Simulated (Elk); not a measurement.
**Optical-spectrum calculation of GdTl₃ (part 1 of 2)**

GdTl₃ (Pm-3m, 4 atoms in the cell), computed with DFT, PBE, all-electron APW+lo, Dirac cores, scalar-relativistic bands with second-variational spin-orbit coupling (Elk 11.2.3 (patched build)).

The structure derives from an entry of the Crystallography Open Database. It belongs to a series of runs on one base structure; here: spin-orbit coupling with moments along z; Kerr spectrum broadened by 0.4 eV, Elk.

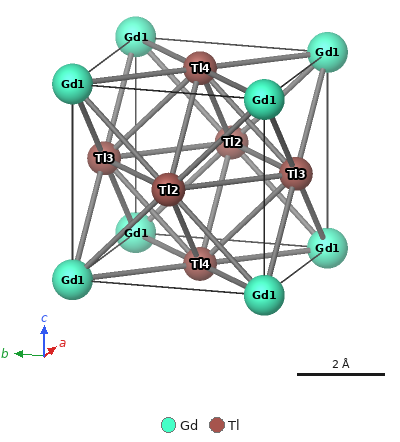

The input geometry (ball-and-stick view of the cell of the calculation, seen at an oblique angle; atoms are numbered from 1 in the order of the input). An atom can appear more than once, as a periodic image. Near neighbours in the periodic cell (some may lie outside the picture): Gd has 12 Tl at 3.32 Å; Tl has 4 Gd at 3.32 Å and 8 Tl at 3.32 Å.

Summary

```csv
quantity,value
outcome,converged
space group (tolerance 0.01 Å),Pm-3m (221)
total energy,−72146.405203 hartree
Fermi energy,0.260490 hartree
hardware,"2 threads of Intel Xeon (Granite Rapids), 32 GiB of memory available, shared host"
wall time,9.7 min (CPU time 19 min)
peak memory,0.59 GiB
```

Remarks

The electronic state found may not be the lowest one. The program warns: spin-orbit splittings by the second variation are low, by 9 per cent in xenon's p shell and 22 in radon's: local-orbitals by j (lorbdm 7 and 8, zora) mend levels alone.

Input (elk.in)
```
tasks
  0
  15

xctype
  20

rgkmax
  7.5

gmaxvr
  14.0

lmaxapw
  9

lmaxo
  7

lmaxi
  2

nrmtscf
  1.5

nempty
  14

epspot
  1e-06

epsengy
  1e-05

maxscl
  160

lradstp
  4

swidth
  0.0018375

reducebf
  0.5

spinpol
  .true.

cmagz
  .true.

spinorb
  .true.

sppath
  './'

avec
  8.86281552449 0.00000000000 0.00000000000
  0.00000000000 8.86281552449 0.00000000000
  0.00000000000 0.00000000000 8.86281552449

atoms
  2
  'Gd.in'
  1
  0.000000000000 0.000000000000 0.000000000000   0.00000 0.00000 -0.50000
  'Tl.in'
  3
  0.000000000000 0.500000000000 0.500000000000   0.00000 0.00000 0.00000
  0.500000000000 0.000000000000 0.500000000000   0.00000 0.00000 0.00000
  0.500000000000 0.500000000000 0.000000000000   0.00000 0.00000 0.00000

ngridk
  6 6 6

wplot
  90 100 1
  0 0.33
```

Species file Gd.in
```
 'Gd'                                       : spsymb
 'gadolinium'                               : spname
  -64.0000                                  : spzn
   286649.2145                              : spmass
  0.250000E-06    2.8000    53.5701    700    : rminsp, rmt, rmaxsp, nrmt
  21                                        : nstsp
   1   0   1   2.00000  T                   : nsp, lsp, ksp, occsp, spcore
   2   0   1   2.00000  T
   2   1   1   2.00000  T
   2   1   2   4.00000  T
   3   0   1   2.00000  T
   3   1   1   2.00000  T
   3   1   2   4.00000  T
   3   2   2   4.00000  T
   3   2   3   6.00000  T
   4   0   1   2.00000  T
   4   1   1   2.00000  T
   4   1   2   4.00000  T
   4   2   2   4.00000  T
   4   2   3   6.00000  T
   4   3   3   3.00000  F
   4   3   4   4.00000  F
   5   0   1   2.00000  F
   5   1   1   2.00000  F
   5   1   2   4.00000  F
   5   2   2   1.00000  F
   6   0   1   2.00000  F
   1                                        : apword
    0.1500   0  F                           : apwe0, apwdm, apwve
   0                                        : nlx
   7                                        : nlorb
   0   2                                    : lorbl, lorbord
    0.1500   0  F                           : lorbe0, lorbdm, lorbve
    0.1500   1  F
   1   2                                    : lorbl, lorbord
    0.1500   0  F                           : lorbe0, lorbdm, lorbve
    0.1500   1  F
   2   2                                    : lorbl, lorbord
    0.1500   0  F                           : lorbe0, lorbdm, lorbve
    0.1500   1  F
   3   2                                    : lorbl, lorbord
    0.1500   0  F                           : lorbe0, lorbdm, lorbve
    0.1500   1  F
   3   2                                    : lorbl, lorbord
    0.1500   0  F                           : lorbe0, lorbdm, lorbve
   -0.3108   0  T
   0   2                                    : lorbl, lorbord
    0.1500   0  F                           : lorbe0, lorbdm, lorbve
   -1.8262   0  T
   1   2                                    : lorbl, lorbord
    0.1500   0  F                           : lorbe0, lorbdm, lorbve
   -0.9546   0  T
```

Species file Tl.in
```
 'Tl'                                       : spsymb
 'thallium'                                 : spname
  -81.0000                                  : spzn
   372567.9643                              : spmass
  0.222222E-06    2.8000    52.0168    700    : rminsp, rmt, rmaxsp, nrmt
  23                                        : nstsp
   1   0   1   2.00000  T                   : nsp, lsp, ksp, occsp, spcore
   2   0   1   2.00000  T
   2   1   1   2.00000  T
   2   1   2   4.00000  T
   3   0   1   2.00000  T
   3   1   1   2.00000  T
   3   1   2   4.00000  T
   3   2   2   4.00000  T
   3   2   3   6.00000  T
   4   0   1   2.00000  T
   4   1   1   2.00000  T
   4   1   2   4.00000  T
   4   2   2   4.00000  T
   4   2   3   6.00000  T
   4   3   3   6.00000  T
   4   3   4   8.00000  T
   5   0   1   2.00000  T
   5   1   1   2.00000  F
   5   1   2   4.00000  F
   5   2   2   4.00000  F
   5   2   3   6.00000  F
   6   0   1   2.00000  F
   6   1   1   1.00000  F
   1                                        : apword
    0.1500   0  F                           : apwe0, apwdm, apwve
   0                                        : nlx
   5                                        : nlorb
   0   2                                    : lorbl, lorbord
    0.1500   0  F                           : lorbe0, lorbdm, lorbve
    0.1500   1  F
   1   2                                    : lorbl, lorbord
    0.1500   0  F                           : lorbe0, lorbdm, lorbve
    0.1500   1  F
   2   2                                    : lorbl, lorbord
    0.1500   0  F                           : lorbe0, lorbdm, lorbve
    0.1500   1  F
   1   2                                    : lorbl, lorbord
    0.1500   0  F                           : lorbe0, lorbdm, lorbve
   -2.5798   0  T
   2   2                                    : lorbl, lorbord
    0.1500   0  F                           : lorbe0, lorbdm, lorbve
   -0.5217   0  T
```

Launched with:
```bash
OMP_NUM_THREADS=2 elk
```

Standard output
```
┌─────────────────────────────────┐
│ Elk code version 11.2.3 started │
└─────────────────────────────────┘

Info(readinput): the functional depends on the density's gradient
 twice the muffin-tin radial points are taken where nrmtscf is not given

┌──────────────────┐
│ Current task : 0 │
└──────────────────┘

Warning(chksvso): spin-orbit splittings by the second variation are low, by 9 per cent in xenon's
 p shell and 22 in radon's: local-orbitals by j (lorbdm 7 and 8, zora) mend levels alone

┌───────────────────┐
│ Current task : 15 │
└───────────────────┘

Warning(chksvso): spin-orbit splittings by the second variation are low, by 9 per cent in xenon's
 p shell and 22 in radon's: local-orbitals by j (lorbdm 7 and 8, zora) mend levels alone

Info(writelsj):
 muffin-tin L, S and J expectation values written to LSJ.OUT

┌──────────────────┐
│ Elk code stopped │
└──────────────────┘
--- run 2 ---

┌─────────────────────────────────┐
│ Elk code version 11.2.3 started │
└─────────────────────────────────┘

Info(readinput): the functional depends on the density's gradient
 twice the muffin-tin radial points are taken where nrmtscf is not given

┌──────────────────┐
│ Current task : 1 │
└──────────────────┘

Warning(chksvso): spin-orbit splittings by the second variation are low, by 9 per cent in xenon's
 p shell and 22 in radon's: local-orbitals by j (lorbdm 7 and 8, zora) mend levels alone

┌───────────────────┐
│ Current task : 15 │
└───────────────────┘

Warning(chksvso): spin-orbit splittings by the second variation are low, by 9 per cent in xenon's
 p shell and 22 in radon's: local-orbitals by j (lorbdm 7 and 8, zora) mend levels alone

Info(writelsj):
 muffin-tin L, S and J expectation values written to LSJ.OUT

┌────────────────────┐
│ Current task : 120 │
└────────────────────┘

Warning(chksvso): spin-orbit splittings by the second variation are low, by 9 per cent in xenon's
 p shell and 22 in radon's: local-orbitals by j (lorbdm 7 and 8, zora) mend levels alone

Info(writepmat):
 momentum matrix elements written to file PMAT.OUT

┌──────────────────┐
│ Elk code stopped │
└──────────────────┘
--- run 3 ---

┌─────────────────────────────────┐
│ Elk code version 11.2.3 started │
└─────────────────────────────────┘

Info(readinput): the functional depends on the density's gradient
 twice the muffin-tin radial points are taken where nrmtscf is not given

┌────────────────────┐
│ Current task : 122 │
└────────────────────┘

Warning(chksvso): spin-orbit splittings by the second variation are low, by 9 per cent in xenon's
 p shell and 22 in radon's: local-orbitals by j (lorbdm 7 and 8, zora) mend levels alone

Info(dielectric):
 dielectric tensor written to EPSILON_ij.OUT
 optical conductivity written to SIGMA_ij.OUT
 plasma frequency written to PLASMA_ij.OUT
 for components
  i = 1, j = 1
  i = 1, j = 2

Info(moke):
 complex Kerr angle in degrees written to KERR.OUT

┌──────────────────┐
│ Elk code stopped │
└──────────────────┘
```

INFO.OUT (set-up, first and last loops)
```
┌─────────────────────────┐
│ Elk code version 11.2.3 │
└─────────────────────────┘

All units are atomic (Hartree, Bohr, etc.)

┌──────────────────────────────────────────┐
│ Ground-state run resuming from STATE.OUT │
└──────────────────────────────────────────┘

Lattice vectors :
   8.862815524       0.000000000       0.000000000
   0.000000000       8.862815524       0.000000000
   0.000000000       0.000000000       8.862815524

Reciprocal lattice vectors :
  0.7089378415       0.000000000       0.000000000
   0.000000000      0.7089378415       0.000000000
   0.000000000       0.000000000      0.7089378415

Unit cell volume      :    696.1697194
Brillouin zone volume :   0.3563070995

Muffin-tin inner radius fraction :   0.1000000000E-01

Nuclei treated as point charges

Species : 1 (Gd)
 parameters loaded from : Gd.in
 name : gadolinium
 nuclear charge    :   -64.00000000
 electronic charge :    64.00000000
 atomic mass :    286649.2145
 muffin-tin radius :    2.800000000
 number of radial points in muffin-tin :   1049
 inner part over the whole radius :   0.9701554037E-02
 number on inner part of muffin-tin    :    757
 approximate nuclear radius :   0.9600684756E-04
 number of mesh points to nuclear radius :    401
 atomic positions (lattice), magnetic fields (Cartesian) :
  1 :   0.00000000  0.00000000  0.00000000    0.00000000  0.00000000  0.00000000

Species : 2 (Tl)
 parameters loaded from : Tl.in
 name : thallium
 nuclear charge    :   -81.00000000
 electronic charge :    81.00000000
 atomic mass :    372567.9643
 muffin-tin radius :    2.800000000
 number of radial points in muffin-tin :   1049
 inner part over the whole radius :   0.9388339057E-02
 number on inner part of muffin-tin    :    757
 approximate nuclear radius :   0.1043008296E-03
 number of mesh points to nuclear radius :    411
 atomic positions (lattice), magnetic fields (Cartesian) :
  1 :   0.00000000  0.50000000  0.50000000    0.00000000  0.00000000  0.00000000
  2 :   0.50000000  0.00000000  0.50000000    0.00000000  0.00000000  0.00000000
  3 :   0.50000000  0.50000000  0.00000000    0.00000000  0.00000000  0.00000000

Total number of atoms per unit cell :    4
Total muffin-tin volume :    367.8092903
 ratio of muffin-tin to unit cell volume :   0.5283327902

Spin treatment :
 spin-polarised
 spin-orbit coupling
 global magnetic field (Cartesian) :    0.000000000       0.000000000       0.000000000
 collinear magnetisation in z-direction

Number of Bravais lattice symmetries :   48
Number of crystal symmetries         :    8
Crystal has inversion symmetry
Real symmetric eigensolver will be used

k-point grid :      8     8     8
k-point offset :    0.000000000       0.000000000       0.000000000
k-point set is reduced with full crystal symmetry group
Total number of k-points :       90

Muffin-tin radius times maximum |G+k| :    7.500000000
 using average radius
Maximum |G+k| for APW functions       :    2.678571429
Maximum (1/2)|G+k|²                   :    3.587372449
Maximum |G| for potential and density :    14.00000000
Constant for pseudocharge density :   10
 order of it for each species :   17  17
 order of it for pair densities of each species (exact exchange by exxq0 0: 18) :   11  11
Radial integration step length :    4

G-vector grid sizes :     40    40    40
Number of G-vectors :    32231

Maximum angular momentum used for
 APW functions            :    9
 outer part of muffin-tin :    7
 inner part of muffin-tin :    2

Total nuclear charge    :   -307.0000000
Total core charge       :    232.0000000
Total valence charge    :    75.00000000
Total excess charge     :    0.000000000
Total electronic charge :    307.0000000

Effective Wigner radius, rₛ :   0.8150095822

Number of empty states         :     56
Total number of valence states :    188
Total number of core states    :    232

Third-order local-orbitals added for an l without core states : T
Total number of local-orbitals :     85

Exchange-correlation functional :     20     0     0
 Perdew-Burke-Ernzerhof, Phys. Rev. Lett. 77, 3865 (1996)
 gradient requirement :    1
 generalised gradient approximation (GGA)

Smearing type :    3
 Fermi-Dirac
Smearing width :   0.1837500000E-02
Effective electronic temperature (K) :    580.2366081

Mixing type :    3
 Broyden mixing, J. Phys. A: Math. Gen. 17, L317 (1984)

Potential read in from STATE.OUT

┌──────────────────────────────┐
│ Self-consistent loop started │
└──────────────────────────────┘

┌─────────────────┐
│ Loop number : 1 │
└─────────────────┘

Energies :
 Fermi                       :     0.26019456402728
 sum of occupied eigenvalues :     -44515.924279935
 electron kinetic            :      82846.229027867
 core electron kinetic       :      81943.557278477
 Coulomb                     :     -153596.18232887
 Coulomb potential           :     -125534.29371722
 nuclear-nuclear             :     -6122.1171078154
 electron-nuclear            :     -169536.48291452
 Hartree                     :      22062.417693467
 Madelung                    :     -90829.035470262
 xc potential                :     -1827.2227958890
 xc effective B-field        :    -0.63504243825165
 external B-field            :      0.0000000000000
 exchange                    :     -1377.8268339766
 correlation                 :     -18.627882087661
 electron entropic           :    -0.99081776432211E-03
 total energy                :     -72146.409007888
 (external B-field energy excluded from total)

Charges :
 core                        :    232.0000000
 valence                     :    75.00000000
 interstitial                :    5.738782431
 muffin-tins (core leakage)
  species : 1 (Gd)
   atom 1                    :    62.02090867     (  0.9341479732E-05)
  species : 2 (Tl)
   atom 1                    :    79.74693236     (  0.3558954410E-04)
   atom 2                    :    79.74693236     (  0.3558954410E-04)
   atom 3                    :    79.74644417     (  0.3559042609E-04)
 total in muffin-tins        :    301.2612176
 total calculated charge     :    306.9993849
 total charge                :    307.0000000
 error                       :   0.6150686285E-03

Moments :
 interstitial                :   0.8417731481E-01
 muffin-tins
  species : 1 (Gd)
   atom 1                    :    6.872783926
  species : 2 (Tl)
   atom 1                    :  -0.1026765312E-01
   atom 2                    :  -0.1026765312E-01
   atom 3                    :  -0.9716335327E-02
 total in muffin-tins        :    6.842532284
 total moment                :    6.926709599

┌─────────────────┐
│ Loop number : 2 │
└─────────────────┘

Energies :
 Fermi                       :     0.26023319066055
 sum of occupied eigenvalues :     -44515.919334901
 electron kinetic            :      82846.189964307
 core electron kinetic       :      81943.552447526
 Coulomb                     :     -153596.14953814
 Coulomb potential           :     -125534.33990210
 nuclear-nuclear             :     -6122.1171078154
 electron-nuclear            :     -169536.37075080
 Hartree                     :      22062.338320478
 Madelung                    :     -90828.979587085
 xc potential                :     -1827.1326068323
 xc effective B-field        :    -0.63535566443878
 external B-field            :      0.0000000000000
 exchange                    :     -1377.8244699938
 correlation                 :     -18.627843210321
 electron entropic           :    -0.98352650872344E-03
 total energy                :     -72146.412870561
 (external B-field energy excluded from total)

Charges :
 core                        :    232.0000000
 valence                     :    75.00000000
 interstitial                :    5.739491851
 muffin-tins (core leakage)
  species : 1 (Gd)
   atom 1                    :    62.01930234     (  0.9342737300E-05)
  species : 2 (Tl)
   atom 1                    :    79.74722890     (  0.3558933757E-04)
   atom 2                    :    79.74722890     (  0.3558933757E-04)
   atom 3                    :    79.74674800     (  0.3559020499E-04)
 total in muffin-tins        :    301.2605081
 total calculated charge     :    306.9993849
 total charge                :    307.0000000
 error                       :   0.6151167046E-03
```
